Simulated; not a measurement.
Band edges of Ba2H3I in space group P-3m1.

```
CELL_PARAMETERS angstrom
4.53640 0.00000 0.00000
-2.26820 3.92864 0.00000
0.00000 0.00000 8.11955
ATOMIC_POSITIONS crystal
Ba 0.66667 0.33333 0.68472
Ba 0.33333 0.66667 0.31528
H 0.66667 0.33333 0.35610
H 0.33333 0.66667 0.64390
H 0.00000 0.00000 0.50000
I 0.00000 0.00000 0.00000
```

Method: DFT PBE, scalar-relativistic, plane waves, PAW; levels and slopes on a dense k mesh at the converged density. No spin polarisation. k mesh for the levels: 24×24×12. Unrelaxed database geometry. The cell comes from a database of computed structures, not from a measurement.

Masses come from a second pass at points close to the extrema; at the energies drawn a band may no longer be parabolic.

The gap is indirect, 2.31 eV at this level of theory (semilocal functionals give gaps that are too small, and can reorder valleys that lie close).

Valence band: one maximum at A, principal masses 0.27, 0.27 and 5.23 mₑ. Band 20 forms the valence edge. The surfaces also take in Γ, where this band lies 0.04 eV below its edge, so they needn't be separate pockets.
Conduction band: three equivalent minima at L, principal masses 0.34, 0.42 and 1.26 mₑ; six equivalent minima on the H–A line, 0.06 eV above the edge, principal masses 0.38, 0.55 and 1.10 mₑ; six equivalent minima on the K–Γ line, 0.24 eV above the edge, principal masses 0.51, 0.59 and 3.00 mₑ; one minimum at A, 0.36 eV above the edge, two bands meeting there. Band 21 forms the conduction edge.

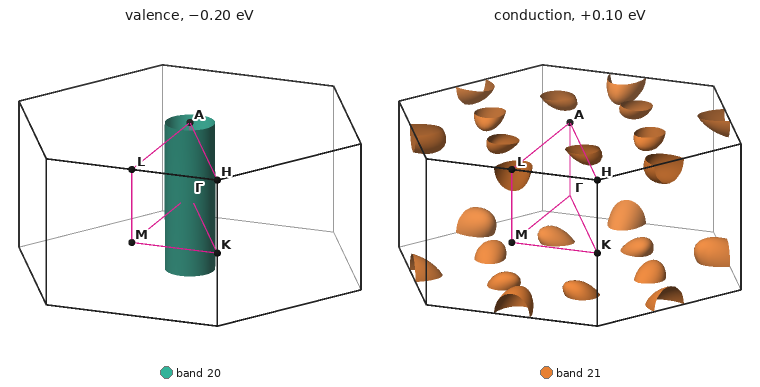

Constant-energy surfaces near the two band edges, measured from each edge.

Spin-orbit coupling, left out here, can change the gap, its kind, the place of the band edges and the masses, since the compound holds Ba and I.

Run time: the run behind this (6 atoms in its input) needed 2.3 min (wall time) on 2 threads of Arm Neoverse N1, with a peak memory of 1.3 GiB. The command was `dft run input.yaml --threads 2 --pin off --max-ram 5120MiB --backend cpu --events-out ev --progress --plain --runs-dir out`. The host was shared with other jobs. The program was a development build.
